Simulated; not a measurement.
System: MoS₂, space group P6_3/mmc (No. 194).

Structure:
```xyz
6
Lattice="3.1414 0.0000 0.0000 -1.5707 2.7206 0.0000 0.0000 0.0000 12.5788" Properties=species:S:1:pos:R:3 pbc="T T T"
Mo    0.0000    1.8137    3.1447
Mo    1.5707    0.9069    9.4341
S     0.0000    1.8137    7.8750
S     1.5707    0.9069    1.5856
S     0.0000    1.8137   10.9932
S     1.5707    0.9069    4.7038
```

Calculation: homogeneous strain of a crystal along one Voigt pattern with engineering shear, fractional coordinates fixed, by plane-wave density functional theory with PAW datasets, free energies less that of the undisturbed cell; scalar-relativistic. Level: PBEsol, no spin polarisation.

wave cutoff 420 eV; k mesh 12×12×2; occupations Gaussian; smearing width 0.05 eV; k shift (0, 0, 0) (mesh steps); start relaxed; strain pattern (1, -1, 0, 0, 0, 0) (xx yy zz yz xz xy with engineering shear).

What does the calculation give for the energy change and tensile stress summed over the strain pattern against strain? The strain takes the values −0.0600, −0.0450, −0.0300, −0.0150, 0.0000, 0.0150, 0.0300, 0.0450, 0.0525, 0.0600.

The energy rises on both sides of the starting structure, which is therefore the lowest of these points. The energy change is 77.59 meV/atom at strain −0.0600 and 70.98 meV/atom at 0.0600; the lowest computed point is at strain 0.0000 (0.00 meV/atom). The tensile stress summed over the strain pattern rises from −23.4 GPa at strain −0.0600 to 20.3 GPa at 0.0600, and changes sign near 0.000. The slope of tensile stress is 369 GPa.

| strain | energy change (meV/atom) | tensile stress summed over the strain pattern (GPa) |
| --- | --- | --- |
| −0.0600 | 77.59 | −23.4 |
| −0.0450 | 43.13 | −17.3 |
| −0.0300 | 18.96 | −11.4 |
| −0.0150 | 4.69 | −5.6 |
| 0.0000 | 0.00 | 0.0 |
| 0.0150 | 4.60 | 5.4 |
| 0.0300 | 18.19 | 10.7 |
| 0.0450 | 40.44 | 15.7 |
| 0.0525 | 54.70 | 18.0 |
| 0.0600 | 70.98 | 20.3 |

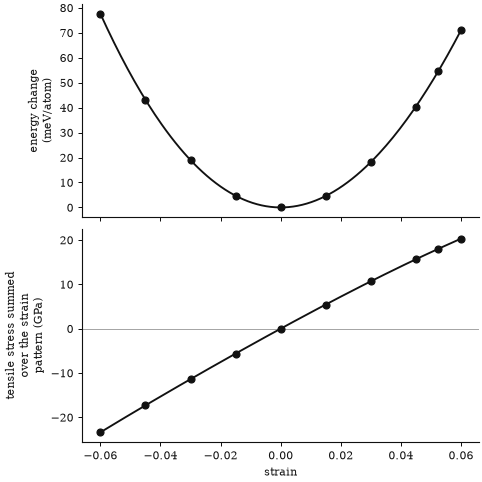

Run times: 10 of the runs behind this (PBEsol single point; inputs of 6 atoms) took 4.8 to 13 s of wall time each (median 9.9 s), on one thread of Intel Xeon Platinum 8488C (Sapphire Rapids). Launch command: `dft run input.yaml --threads 1 --pin off --max-ram 2560MiB --backend cpu --events-out ev --progress --plain --runs-dir out`. The hosts were shared, so the times are rough. The program was a development build.
